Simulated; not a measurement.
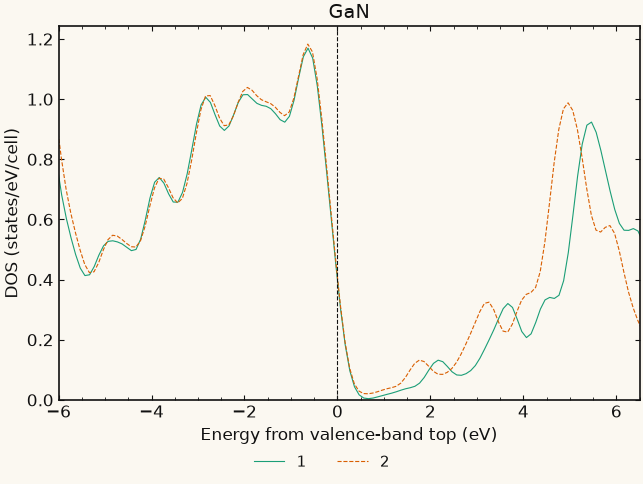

Total densities of states of rocksalt GaN, space group Fm-3m (No. 225), 2 atoms in the primitive cell (cubic a = 4.270 Å), by two methods on the same cell. The DOS curves are built from the levels of the k mesh with Gaussians 0.55 eV wide, which also blur the band edges; ripples of that width can come from the mesh. Each is counted from its own valence-band top.

Which curve is which? The methods: RPBE, r2SCAN.

Answer. 1 is r2SCAN; 2 is RPBE. r2SCAN gives a gap of 0.91 eV and RPBE gives a gap of 0.50 eV.

Settings. r2SCAN: built-in PAW, no spin polarisation, no spin-orbit coupling, 11×11×11 k mesh, 500 eV cutoff, Fermi-Dirac smearing of 0.05 eV. RPBE: built-in PAW, no spin polarisation, no spin-orbit coupling, 11×11×11 k mesh, 420 eV cutoff, Fermi-Dirac smearing of 0.05 eV.

Gaps are the smallest over all k points computed. The cell is at −8 GPa in r2SCAN and 4 GPa in RPBE. The k mesh misses the band edges, so the gap on the mesh is wider than the one along the path. The PAW data sets were made with another functional. LDA, GGA and most meta-GGA functionals understate gaps. The usual form of GaN is wurtzite.

Wall time of the runs with 2 atoms in the input: RPBE band structure, 1.5 s; r2SCAN band structure, 3.3 s. They ran on 2 threads of Arm Neoverse V1. The times give a sense of scale, and aren't a controlled comparison. The hosts were shared, so the times are rough. The program was a development build.
